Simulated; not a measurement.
The calculation's input:

```
crystal:
  lattice:
    - [0.0, 2.11, 2.11]
    - [2.11, 0.0, 2.11]
    - [2.11, 2.11, 0.0]
  atoms:
    - { symbol: Ta, position: [0.0, 0.0, 0.0] }
basis:
  ecutwfc: 500
kpoints:
  mp_grid: { grid: [20, 20, 20] }
hamiltonian:
  xc: r2scan
scf:
  occupations: { method: gaussian, width: 0.15 }
output:
  forces: true
  stress: true
  eigenvalues: true
  write_density: true
  write_potential: true
  elf: true
  volumetric_format: npy
```

Command:

```sh
dft run input.yaml --threads 1 --pin off --max-ram 2560MiB --backend cpu --events-out ev --progress --plain --runs-dir out
```

Below, planes, directions and counts refer to the conventional cell (a = 4.22 Å, b = 4.22 Å, c = 4.22 Å, α = 90.00°, β = 90.00°, γ = 90.00°).

Space group Fm-3m; computed without spin polarisation.

Level of theory: DFT r2SCAN, scalar-relativistic, plane waves, PAW.

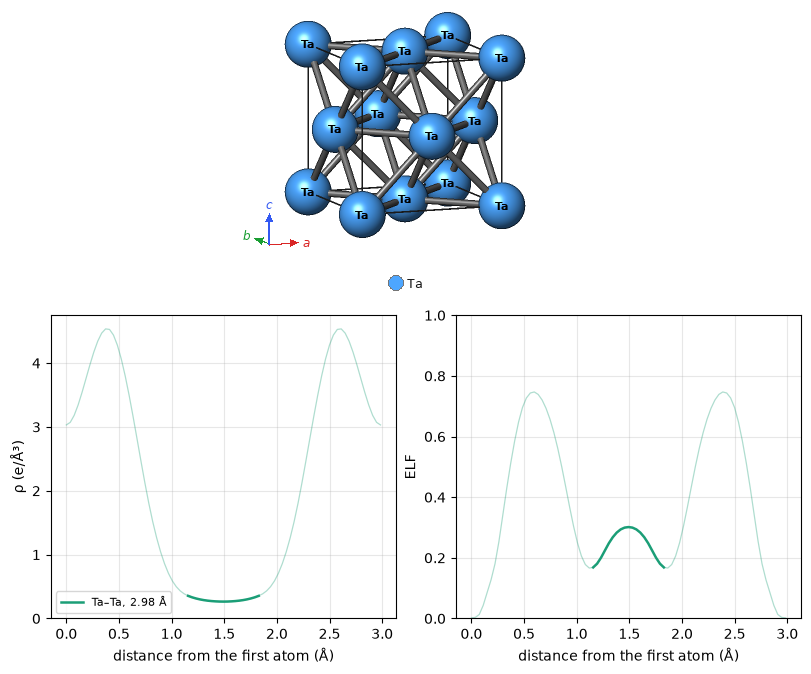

Ta. Valence charge density (pseudo) and electron localisation function along straight lines between neighbouring atoms. Thin, pale parts lie inside the atomic spheres. The structure is drawn too.

In a PAW calculation such maps are meaningful between the atoms, not at the nuclei.

**What can be read from the curves?**

Ta–Ta (2.98 Å): the density is about 0.26 e/Å³ at the midpoint; the ELF is about 0.30 at the midpoint.

A run of the r2SCAN single point behind this took 19 s on one thread of Intel Xeon at 2.5 GHz (Skylake/Cascade Lake), with a peak memory of 0.43 GiB. The host was shared, so the time is rough. The program was a development build.
